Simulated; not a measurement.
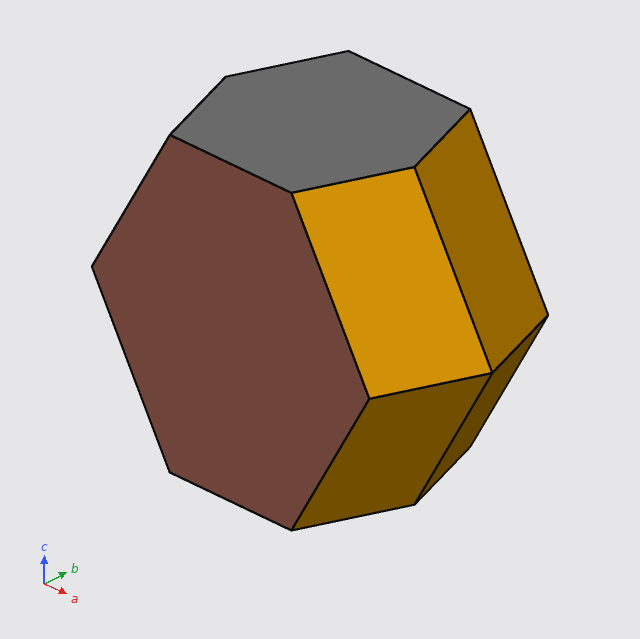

Crystal habit computed by the BFDH rule (growth rate of a face proportional to 1/d, systematic absences taken into account). This is a geometric estimate, not an energy calculation. Faces of one form share a colour. Cell of BN: space group Fmm2 (No. 42), a = 2.490 Å, b = 6.556 Å, c = 4.307 Å, α = 90.00°, β = 90.00°, γ = 90.00°. Origin: coordinates from a relaxation with DFT LDA, scalar-relativistic, plane waves, PAW. Forms under 0.4 % of the area are left out. Forms are taken in the Laue class: a face and its opposite count as one form.

Question: Index the forms that can be seen.

Answer: yellow: {111} (d = 2.05 Å, 42 % of the area); brown: {020} (d = 3.28 Å, 39 % of the area); grey: {002} (d = 2.15 Å, 20 % of the area).

A run of the LDA cell relaxation behind this (2 atoms in its input) took 1.8 min of wall time on one thread (processor not recorded). The program was a development build.
